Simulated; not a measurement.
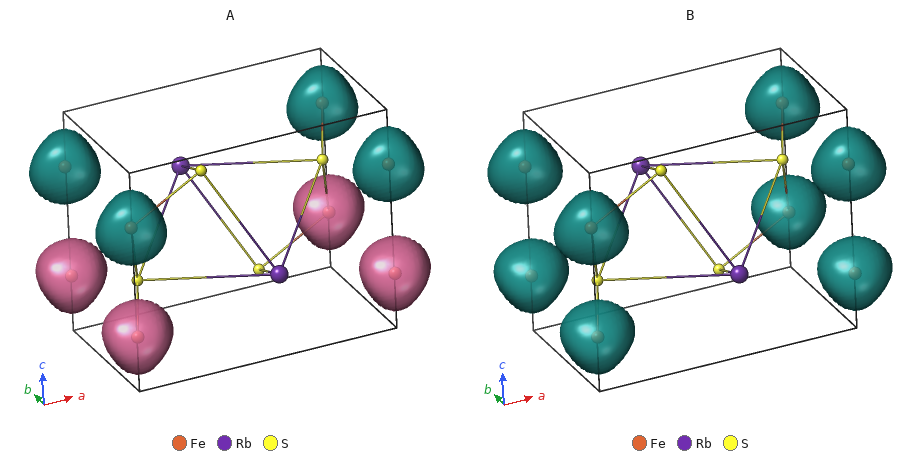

*RbFeS2. Spin density of two self-consistent states of the same cell, at +0.15 (teal) and −0.15 e/Å³ (pink).*

Space group C2/c; spin-polarised.

Method: DFT, PAW plane waves, r2SCAN.

The density is the valence pseudo-density of a PAW calculation; it isn't the true density close to the nuclei.

Describe the two states. Which lies lower in energy?

State A: antiferromagnetic in this solution, which needn't be the ground state, with every nearest magnetic neighbour opposed; Fe: +3.3 μB and −3.3 μB in one cell of 8 atoms. State B: parallel moments (a ferromagnetic arrangement) in this solution; Fe: +3.6 μB (×2) in one cell of 8 atoms, with smaller moments on S (up to +0.28 μB). State A lies lower by 167 meV per atom.

Cost: of two timed runs behind this (inputs of 8 atoms), the shorter needed 2.8 min of wall time and the longer 5.3 min, on one thread of Arm Neoverse V1. The hosts were shared, and the program was a development build.
